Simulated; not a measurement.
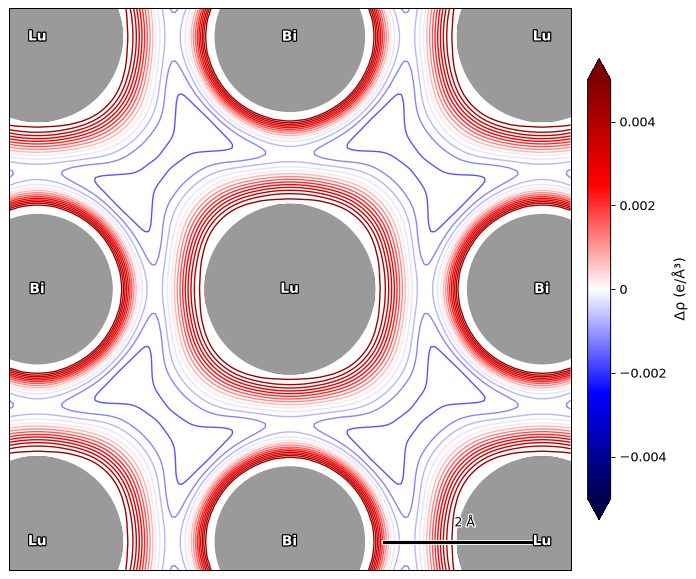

LuBi: difference of two self-consistent densities at the same geometry, ρ(LDA) − ρ(PBE), on the (010) plane of the conventional cell. Grey discs cover the cores, where the PAW densities can't be compared. Cores are masked to 1.0 Å (Lu) and 0.9 Å (Bi).

Space group Fm-3m. Spin-orbit coupling, left out here, splits and shifts the levels of such heavy elements, by tenths of an eV up to several eV. The cell comes from a database of computed structures, not from a measurement.

Both runs: unnamed code, scalar-relativistic, plane waves and PAW, same cutoff, k-points and PAW files (made with PBE).

```cif
data_structure
_symmetry_space_group_name_H-M 'P 1'
_symmetry_Int_Tables_number 1
_cell_length_a 6.2039
_cell_length_b 6.2039
_cell_length_c 6.2039
_cell_angle_alpha 90.000
_cell_angle_beta 90.000
_cell_angle_gamma 90.000
_cell_volume 238.78
loop_
_atom_site_label
_atom_site_type_symbol
_atom_site_fract_x
_atom_site_fract_y
_atom_site_fract_z
_atom_site_occupancy
Lu1 Lu 0.50000 0.00000 0.00000 1
Lu2 Lu 0.00000 0.50000 0.00000 1
Lu3 Lu 0.00000 0.00000 0.50000 1
Lu4 Lu 0.50000 0.50000 0.50000 1
Bi1 Bi 0.00000 0.00000 0.00000 1
Bi2 Bi 0.50000 0.50000 0.00000 1
Bi3 Bi 0.50000 0.00000 0.50000 1
Bi4 Bi 0.00000 0.50000 0.50000 1
```

Question: What differs between the two levels of theory?

Answer: Against PBE, and outside the masked cores, the largest gain lies at the edge of the masked core of Bi, and the largest loss, 0.002 e/Å³, lies 1.6 Å from a bismuth nucleus and 2.2 Å from a lutetium one.
- Bader charges are Lu +1.53 and Bi −1.53 e with PBE and Lu +1.45 and Bi −1.45 e with LDA. Among metals such charges hang on how the charge between the atoms is shared out.
- At this volume the pressure is 1 GPa with PBE and −4 GPa with LDA.

Run times: 10 s (LDA) and 11 s (base cell), on 1 thread of Arm Neoverse V2, with other jobs on the host.
